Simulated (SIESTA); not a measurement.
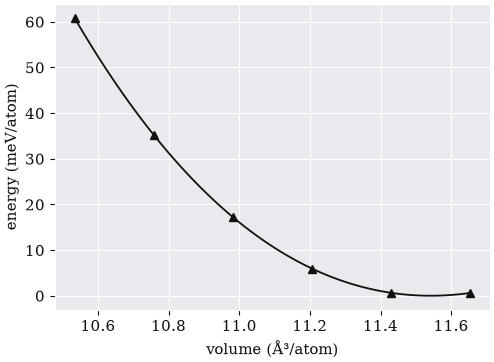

The figure shows the energy against volume for AlCo, space group Pm-3m (No. 221).

Structure:
```cif
data_structure
_symmetry_space_group_name_H-M 'P 1'
_symmetry_Int_Tables_number 1
_cell_length_a 2.8194
_cell_length_b 2.8194
_cell_length_c 2.8194
_cell_angle_alpha 90.000
_cell_angle_beta 90.000
_cell_angle_gamma 90.000
_cell_volume 22.41
loop_
_atom_site_label
_atom_site_type_symbol
_atom_site_fract_x
_atom_site_fract_y
_atom_site_fract_z
_atom_site_occupancy
Co1 Co 0.50000 0.50000 0.50000 1
Al1 Al 0.00000 0.00000 0.00000 1
```

How it was computed, with SIESTA 5.4.2: DFT in numerical atomic orbitals with pseudopotentials, collinear spins; energies at scaled volumes of the given cell, shape and fractions fixed, counted from the fit's minimum, third-order Birch-Murnaghan fit. Level: PBE, collinear spin.

k mesh 9×9×9; occupations Fermi–Dirac; smearing width 0.05 eV; potentials PseudoDojo 0.4 standard, converted to PSML, two zetas on semicore shells; program settings basis DZP, mesh cutoff 800 Ry.

This calculation gives: equilibrium volume 11.54 Å³/atom and bulk modulus 183 GPa.

Now the level changes from PBE to PBEsol. Predict the effect.

The equilibrium volume falls from 11.54 to 11.21 Å³/atom (−2.9 %) and the bulk modulus rises from 183 to 205 GPa (+12 %).

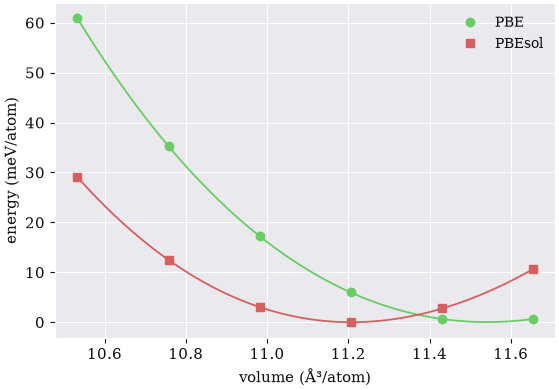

The two results together.

For both, limits of the calculation: mulliken charges of long orbitals; short basis over semicore shells.

V0 and the bulk modulus come from third-order Birch–Murnaghan fits.

Wall times with 2 atoms in the input: PBE single point (6 runs), 4.6 to 7.4 min each; PBEsol single point (6 runs), 4.6 to 7.1 min each; PBEsol equation of state, 31 min; PBE equation of state, 34 min. They ran on one thread of Arm Neoverse V2 or Intel Xeon 6975P-C (Granite Rapids). This isn't a like-for-like benchmark. The hosts were shared, so the times are rough.
